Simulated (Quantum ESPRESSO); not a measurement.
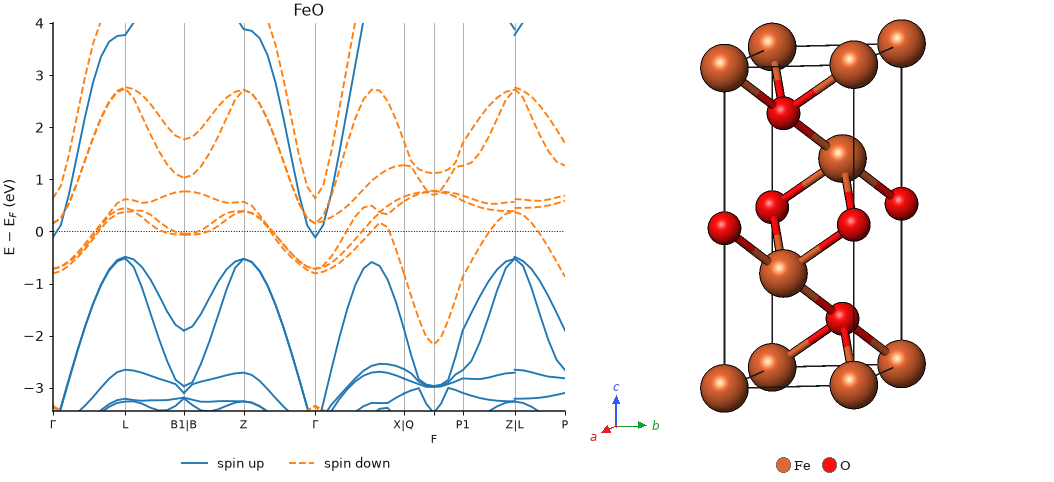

Band structure, beside the structure. Energies are counted from the Fermi level.

System: FeO, space group R-3m, 2 atoms in the primitive cell.

```cif
data_structure
_symmetry_space_group_name_H-M 'P 1'
_symmetry_Int_Tables_number 1
_cell_length_a 3.0660
_cell_length_b 3.0660
_cell_length_c 3.0660
_cell_angle_alpha 59.340
_cell_angle_beta 59.340
_cell_angle_gamma 59.340
_cell_volume 20.07
loop_
_atom_site_label
_atom_site_type_symbol
_atom_site_fract_x
_atom_site_fract_y
_atom_site_fract_z
_atom_site_occupancy
Fe1 Fe 0.00000 0.00000 0.00000 1
O1 O 0.50000 0.50000 0.50000 1
```

Computed with Quantum ESPRESSO 7.5: PBEsol, PseudoDojo 0.4.1 SR PBEsol standard, collinear spin, ferromagnetic start, no spin-orbit coupling, 8×8×8 k mesh, 1225 eV cutoff, Fermi-Dirac smearing of 0.05 eV.

**Is there a gap at the Fermi level?**

A metal: 1 spin-up and 3 spin-down bands cross the Fermi level along this path.

**On which lines of the path do bands cross the Fermi level?**

Bands cross the Fermi level on Γ–L, L–B1, B–Z, Z–Γ, Γ–X, P1–Z and L–P, and not on Q–F and F–P1.

**Which levels at F lie nearest to the Fermi level?**

At F the nearest levels lie 2.17 eV below and 0.70 eV above the Fermi level.

The run ends ferromagnetic, with 4.00 μB a cell. The k mesh is coarse. A cell with one magnetic atom can't hold antiferromagnetic order, which such compounds often take. Semilocal functionals often make such compounds metallic where correlation or magnetic order opens a gap, which also shifts bond lengths. The cell is at −9 GPa in this functional. The cell was derived from a database entry in an earlier step, so it needn't be the measured one. Bands are joined in order of energy, so crossings between the computed points show as kinks or gaps. In reduced coordinates of the cell that was run, L is (0.5, 0, 0), B1 is (0.5, 0.248, −0.248), B is (0.752, 0.5, 0.248), Z is (0.5, 0.5, 0.5), X is (0.374, 0, −0.374), Q is (0.626, 0.374, 0), F is (0.5, 0.5, 0), P1 is (0.626, 0.626, 0.248) and P is (0.752, 0.374, 0.374).

The Quantum ESPRESSO run behind this (2 atoms in its input) needed 10 min on one thread of Arm Neoverse V2. The host was shared with other jobs, which can slow a run.
